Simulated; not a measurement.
Consider ZnIn26P27 (cell charge −1, with a compensating background) (cell with a defect).

Input file:

```
crystal:
  lattice:
    - [-8.9396821596, -8.9396821596, 0.0]
    - [-8.9396821596, 0.0, -8.9396821596]
    - [0.0, -8.9396821596, -8.9396821596]
  atoms:
    - { symbol: Zn, position: [0.3349152808, 0.3287211215, 0.6682426964] }
    - { symbol: In, position: [0.0021911025, 0.3345070185, 0.6683703568] }
    - { symbol: In, position: [0.6614715139, 0.3345262416, 0.6683688603] }
    - { symbol: In, position: [0.3347310035, 0.0021016525, 0.6682391014] }
    - { symbol: In, position: [-6.43318e-05, -0.0004131038, 0.6671986431] }
    - { symbol: In, position: [0.6616438453, 0.0020353676, 0.6682617225] }
    - { symbol: In, position: [0.3346971967, 0.6613296842, 0.6683794107] }
    - { symbol: In, position: [0.0022107482, 0.6612221033, 0.6684506992] }
    - { symbol: In, position: [0.6662971723, 0.6661271403, 0.6677540773] }
    - { symbol: In, position: [0.3346883284, 0.3345465222, 0.3358388184] }
    - { symbol: In, position: [-0.0002206041, 0.3333266599, 0.3335190011] }
    - { symbol: In, position: [0.6614835717, 0.3344444695, 0.3357709881] }
    - { symbol: In, position: [0.3335254018, -0.0004826511, 0.333568143] }
    - { symbol: In, position: [-3.02991e-05, -0.0004370588, 0.3335568052] }
    - { symbol: In, position: [0.6662978983, 1.59172e-05, 0.3338364806] }
    - { symbol: In, position: [0.3346783456, 0.661052334, 0.3360399281] }
    - { symbol: In, position: [0.0002856862, 0.6660513642, 0.3339704192] }
    - { symbol: In, position: [0.6661619808, 0.6660350066, 0.3339973188] }
    - { symbol: In, position: [0.3347072777, 0.3345667028, 0.9951340587] }
    - { symbol: In, position: [0.002088666, 0.3345451975, 0.99518417] }
    - { symbol: In, position: [0.6662759168, 0.3340271899, 0.9999503688] }
    - { symbol: In, position: [0.3345988347, 0.001986232, 0.9954377805] }
    - { symbol: In, position: [0.0002761107, 5.45382e-05, 0.9999916869] }
    - { symbol: In, position: [0.6662742642, 4.91849e-05, 0.9999848387] }
    - { symbol: In, position: [0.3341189917, 0.6661602992, 1.0000098253] }
    - { symbol: In, position: [0.0002879414, 0.6660203676, 0.9999840918] }
    - { symbol: In, position: [0.6662640836, 0.6662063292, 1.0000185348] }
    - { symbol: P, position: [0.4102371913, 0.4076530498, 0.4339014927] }
    - { symbol: P, position: [0.0836566562, 0.4159922709, 0.4174184761] }
    - { symbol: P, position: [0.7493593583, 0.4159550821, 0.4174294216] }
    - { symbol: P, position: [0.4161897189, 0.0836186062, 0.4172860839] }
    - { symbol: P, position: [0.083229461, 0.0831589366, 0.4169986262] }
    - { symbol: P, position: [0.7495187934, 0.0834864667, 0.4173031759] }
    - { symbol: P, position: [0.4160724306, 0.7492089195, 0.417453986] }
    - { symbol: P, position: [0.0837321489, 0.7491792608, 0.4175185543] }
    - { symbol: P, position: [0.7498492362, 0.749645705, 0.4171393258] }
    - { symbol: P, position: [0.4160323185, 0.4159449525, 0.0841317313] }
    - { symbol: P, position: [0.0836810495, 0.4159808086, 0.0832053406] }
    - { symbol: P, position: [0.7504231394, 0.4159513441, 0.0841151388] }
    - { symbol: P, position: [0.4161887499, 0.0836094903, 0.0832093463] }
    - { symbol: P, position: [0.0836342517, 0.0835642295, 0.0832131844] }
    - { symbol: P, position: [0.7498800714, 0.0833586165, 0.0834693887] }
    - { symbol: P, position: [0.4160142647, 0.7502563271, 0.0842833278] }
    - { symbol: P, position: [0.0834955333, 0.749660773, 0.0835464961] }
    - { symbol: P, position: [0.7498833522, 0.7496632414, 0.0835536657] }
    - { symbol: P, position: [0.4112248591, 0.4125673757, 0.7465945936] }
    - { symbol: P, position: [0.0975859688, 0.4103522526, 0.7466662321] }
    - { symbol: P, position: [0.7503882222, 0.4159749835, 0.7497605372] }
    - { symbol: P, position: [0.4114930709, 0.1007235478, 0.744919915] }
    - { symbol: P, position: [0.0836741565, 0.0836054763, 0.7499032357] }
    - { symbol: P, position: [0.7494880509, 0.0836076687, 0.7498964724] }
    - { symbol: P, position: [0.4160059362, 0.7504107982, 0.7497224432] }
    - { symbol: P, position: [0.0836581968, 0.7493425066, 0.7499094903] }
    - { symbol: P, position: [0.7504519624, 0.7503455529, 0.7497292891] }
  host:
    lattice:
      - [0.0, 2.9798940532, 2.9798940532]
      - [2.9798940532, 0.0, 2.9798940532]
      - [2.9798940532, 2.9798940532, 0.0]
    atoms:
      - { symbol: In, position: [0.0, 0.0, 0.0] }
      - { symbol: P, position: [0.75, 0.75, 0.75] }
total_charge: -1
basis:
  ecutwfc: 420
  xc_grid: 2
kpoints:
  mp_grid: { grid: [2, 2, 2], shift: [0.0, 0.0, 0.0] }
hamiltonian:
  xc: pbe
scf:
  occupations: { method: gaussian, width: 0.02 }
output:
  forces: true
  stress: false
  eigenvalues: true
  charged_corrections:
    defect_position: [0.33333333, 0.33333333, 0.66666667]
    epsilon: [[15.0788, 0.0, 0.0], [0.0, 15.0788, 0.0], [0.0, 0.0, 15.0788]]
  write_density: true
  write_potential: true
  elf: true
  volumetric_format: npy
relax:
  adjacent_minimum: "off"
  f_tol: 0.025
  max_steps: 45
```

Launched as:

```sh
dft run input.yaml --threads 8 --pin off --max-ram 20480MiB --backend cpu --events-out ev --progress --plain --runs-dir out
```

The fields are those of the relaxed geometry.

These are results of DFT PBE, scalar-relativistic, plane waves, PAW, not measurements.

Predict the valence pseudo-density and electron localisation function between the atoms.

Answer. Zn–P (2.44 Å): ρ at the midpoint is about 0.44 e/Å³; the ELF peaks at about 0.90 in the valence shell of P, 0.9 Å from its nucleus, and is about 0.65 at the midpoint.
In–P (2.57 Å): the density is about 0.43 e/Å³ at the midpoint; the ELF peaks at about 0.90 in the valence shell of P, 0.9 Å from its nucleus, and is about 0.55 at the midpoint.

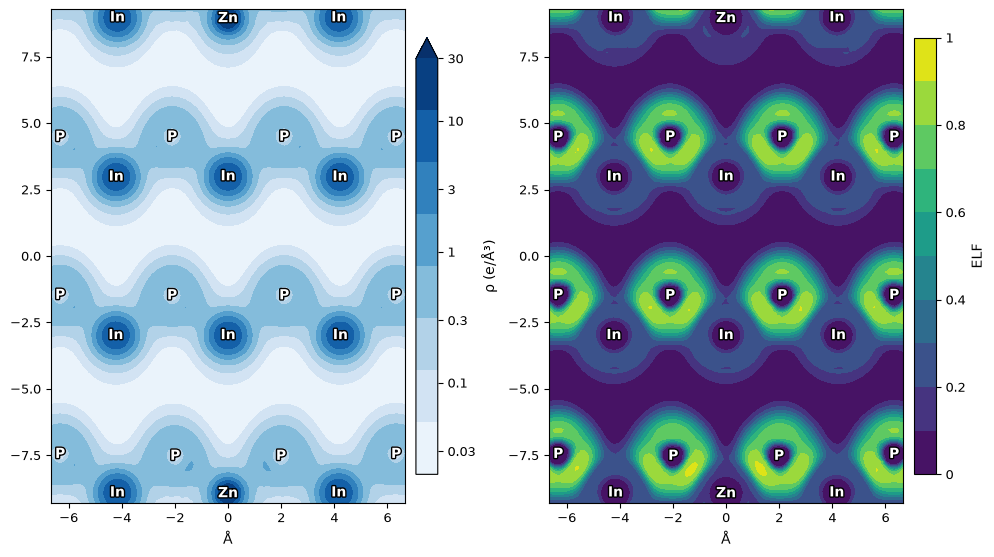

Computed valence pseudo-density and electron localisation function on the (101̄) plane of the calculation cell, in this order. 

The density is the valence pseudo-density of a PAW calculation; it isn't the true density close to the nuclei.

Cost: the PBE relaxation behind this (54 atoms in its input) needed 4.9 min on 8 threads of Intel Xeon at 2.5 GHz (Skylake/Cascade Lake), with a peak memory of 15 GiB. The machine was shared with other jobs. The program was a development build.
